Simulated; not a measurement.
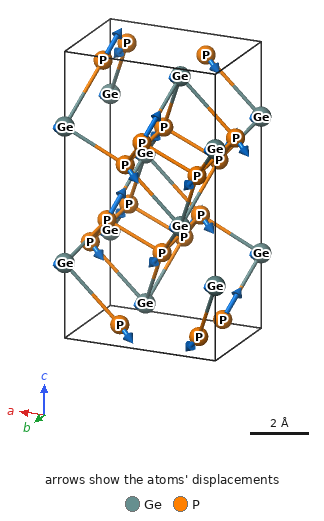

One vibrational mode of a crystal of GeP3 at the zone centre. Displacements are drawn as blue arrows; their common scale and sign are arbitrary. A ball-and-stick model of the conventional cell (3 times the calculation's cell), seen from a free direction. Lengths and directions refer to the drawn axes.

Computed with DFT PBE, scalar-relativistic, plane waves, PAW. Set-up: plane-wave cutoff 420 eV; k-point mesh 6 × 6 × 6; occupations fermi dirac; smearing width 0.15 eV; no spin polarisation.

The frequencies depend somewhat on the k-mesh and the smearing.

Describe the mode and give its frequency.

This is the E_u mode (doubly degenerate; one member of the set is drawn) at 257 cm⁻¹, optical level 8 of 14, counted from below, infrared-active by symmetry. The kinetic energy is shared as P 89 %, Ge 11 %. The crystal is a metal, so free carriers screen the infrared response.

Run time: the PBE phonon run behind this needed 5.4 min of wall time on one thread of Intel Xeon Platinum 8488C (Sapphire Rapids), with a peak memory of 2 GiB. The host was shared, and the program was a development build.
